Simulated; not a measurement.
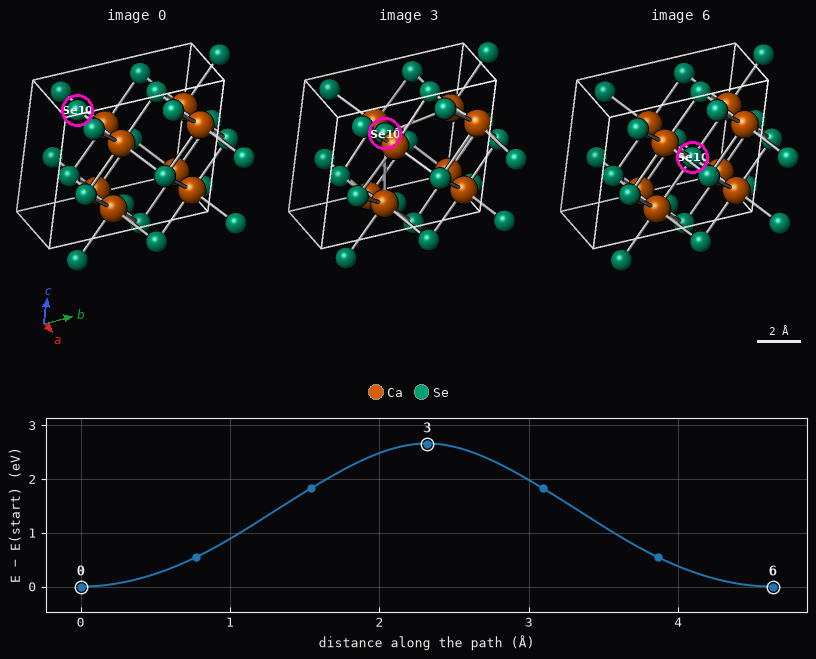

A search for the minimum-energy path of a defect cell of composition Ca8Se7 with a Se vacancy (15 atoms in the cell) by the nudged elastic band. Images are numbered from 0 (start) to 6 (end). Style: ball-and-stick. Shown: the reduced simulation cell (origin moved), slightly off an axis. The moving atom is ringed, with any periodic copies. Lengths and directions refer to the drawn axes. Bonds to atoms that aren't drawn are left out.

All numbers below come from DFT, PAW plane waves, PBE. Set-up: plane-wave cutoff 420 eV; k-point mesh 2 × 2 × 2; Fermi-Dirac smearing 0.05 eV; 5 movable images; climbing image; force threshold 0.1 eV/Å; iteration limit 40.

What happens along the path, and what is the barrier?

The two ends have the same energy, and the highest point, image 3, lies 2.66 eV above the start. It is a vacancy jump: a nearby atom moves into the empty site and leaves its own site empty. A Se atom travels furthest, 4.17 Å from end to end, along [0 1 −1], on a straight line. At the highest image its nearest neighbour (Ca) is 2.57 Å away, against 2.95 Å at the start, and the surrounding atoms stand up to 0.50 Å off the mean of their end positions. The band converged in 6 iterations. The largest component of the band force went from 8.6 to 0.061 eV/Å. The climbing image converged on the top of the path. Its curvatures weren't checked. The force threshold of 0.1 eV/Å is loose, so the barrier is approximate.

Limits of the set-up: the k-point mesh may be coarse for a cell with partly filled bands; the periodic images lie only 8.3 Å apart, so the values are limited by the cell's size.

Cost: 2.7 min on 4 threads of Intel(R) Xeon(R) 6975P-C (Granite Rapids), on a shared host, peak memory 2.6 GiB.
